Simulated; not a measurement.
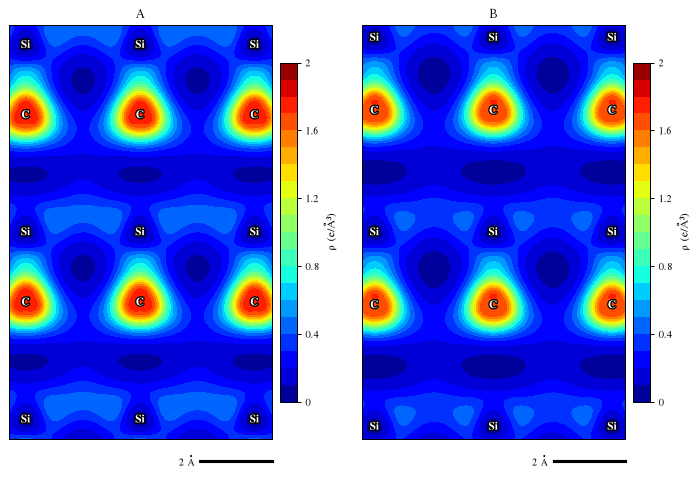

SiC. The valence charge density (pseudo) of two cells that differ in size, on the (010) plane of each (indices in the axes of the calculation cell), at one length scale and on one colour scale; one has 11.8 and the other 13.2 Å³ an atom.

Space group P6₃mc; a cell that goes back to a database of computed crystals (as listed there, or changed since), not necessarily the ambient phase.

Computed with DFT PBE, scalar-relativistic, plane waves, PAW.

Core electrons are frozen (PAW), and the valence fields are smoothed inside the atomic spheres.

The larger cell:

```
CELL_PARAMETERS angstrom
3.34165 0.00000 0.00000
-1.67082 2.89395 0.00000
0.00000 0.00000 10.93969
ATOMIC_POSITIONS crystal
Si 0.66667 0.33333 0.93784
Si 0.33333 0.66667 0.43784
Si 0.00000 0.00000 0.68790
Si 0.00000 0.00000 0.18790
C 0.66667 0.33333 0.74981
C 0.33333 0.66667 0.24981
C 0.00000 0.00000 0.50045
C 0.00000 0.00000 0.00045
```

The smaller cell: a = 3.218 Å, b = 3.218 Å, c = 10.535 Å, α = 90.00°, β = 90.00°, γ = 120.00°.

### Which panel shows the smaller cell, and what does the compression change?

Panel A is the smaller cell, by 11 % in volume. From the larger cell to the smaller, the shortest Si–C contact goes from 2.05 to 1.97 Å, and the density at its midpoint from 0.7 to 0.78 e/Å³; the pressure goes from −31 to −20 GPa; the Kohn–Sham gap goes from 2.1 eV to 2.2 eV.

Time and hardware: of two timed runs behind this (PBE single point; inputs of 8 atoms), the shorter took 3.2 s of wall time and the longer 3.5 s, on 2 threads of Intel Xeon 6975P-C (Granite Rapids). Launch command: `dft run input.yaml --threads 2 --pin off --max-ram 5120MiB --backend cpu --events-out ev --progress --plain --runs-dir out`. The hosts were shared, and the program was a development build.
